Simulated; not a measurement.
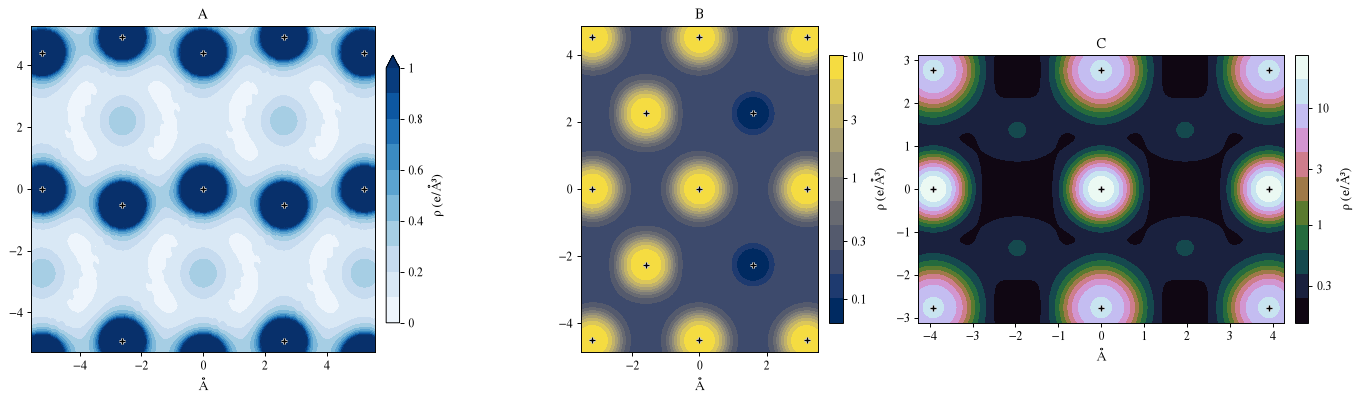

The valence electron density of 3 systems, each on a plane through atoms (crosses mark nuclei in the plane).

Level of theory: DFT PBEsol, scalar-relativistic, plane waves, PAW.

System 1: Ti3Al, the (011) plane of the conventional cell. Space group Fm-3m; a cell that goes back to a database of computed crystals (as listed there, or changed since), not necessarily the ambient phase; spin-polarised.

```
CELL_PARAMETERS angstrom
6.38304 0.00000 0.00000
0.00000 6.38304 0.00000
0.00000 0.00000 6.38304
ATOMIC_POSITIONS crystal
Ti 0.75000 0.25000 0.25000
Ti 0.25000 0.75000 0.25000
Ti 0.25000 0.25000 0.75000
Ti 0.75000 0.75000 0.75000
Ti 0.25000 0.25000 0.25000
Ti 0.75000 0.75000 0.25000
Ti 0.75000 0.25000 0.75000
Ti 0.25000 0.75000 0.75000
Ti 0.00000 0.00000 0.00000
Ti 0.50000 0.50000 0.00000
Ti 0.50000 0.00000 0.50000
Ti 0.00000 0.50000 0.50000
Al 0.50000 0.00000 0.00000
Al 0.00000 0.50000 0.00000
Al 0.00000 0.00000 0.50000
Al 0.50000 0.50000 0.50000
```

System 2: Ge, the (010) plane of the conventional cell. Space group Fmmm; a cell that goes back to a database of computed crystals (as listed there, or changed since), not necessarily the ambient phase.

```cif
data_structure
_symmetry_space_group_name_H-M 'P 1'
_symmetry_Int_Tables_number 1
_cell_length_a 5.2241
_cell_length_b 5.7022
_cell_length_c 9.8734
_cell_angle_alpha 90.000
_cell_angle_beta 90.000
_cell_angle_gamma 90.000
_cell_volume 294.12
loop_
_atom_site_label
_atom_site_type_symbol
_atom_site_fract_x
_atom_site_fract_y
_atom_site_fract_z
_atom_site_occupancy
Ge1 Ge 0.50000 0.00000 0.27632 1
Ge2 Ge 0.00000 0.50000 0.27632 1
Ge3 Ge 0.00000 0.00000 0.77632 1
Ge4 Ge 0.50000 0.50000 0.77632 1
Ge5 Ge 0.00000 0.00000 0.22368 1
Ge6 Ge 0.50000 0.50000 0.22368 1
Ge7 Ge 0.50000 0.00000 0.72368 1
Ge8 Ge 0.00000 0.50000 0.72368 1
Ge9 Ge 0.00000 0.27274 0.00000 1
Ge10 Ge 0.50000 0.77274 0.00000 1
Ge11 Ge 0.50000 0.27274 0.50000 1
Ge12 Ge 0.00000 0.77274 0.50000 1
Ge13 Ge 0.50000 0.22726 0.00000 1
Ge14 Ge 0.00000 0.72726 0.00000 1
Ge15 Ge 0.00000 0.22726 0.50000 1
Ge16 Ge 0.50000 0.72726 0.50000 1
```

System 3: MnPt3, the (110) plane of the conventional cell. Space group Pm-3m; changed on purpose from its base cell (volume × 1.03); computed pressure about −7 GPa in this cell; spin-polarised.

Match each panel to its system.

Answer. Panel A is system 2, Ge: the plane holds Ge. Ge–Ge (2.66 Å): ρ is about 0.34 e/Å³ halfway. Panel B is system 1, Ti3Al: the plane holds Ti and Al. Ti–Ti (2.76 Å): ρ is about 0.21 e/Å³ halfway. Panel C is system 3, MnPt3: the plane holds Mn and Pt. Mn–Pt (2.77 Å): the density is about 0.3 e/Å³ at the midpoint.

Wall time of the runs with 4 atoms in the input: PBEsol single point (2 runs), 18 to 44 s each on 1 to 2 threads; PBEsol cell relaxation, 2 min on one thread. They ran on Intel Xeon Platinum 8259CL (Skylake/Cascade Lake). Launch command of the longest: `dft run input.yaml --threads 1 --pin off --max-ram 2560MiB --backend cpu --events-out ev --progress --plain --runs-dir out`. This isn't a like-for-like benchmark. The hosts were shared, so the times are rough. The program was a development build.
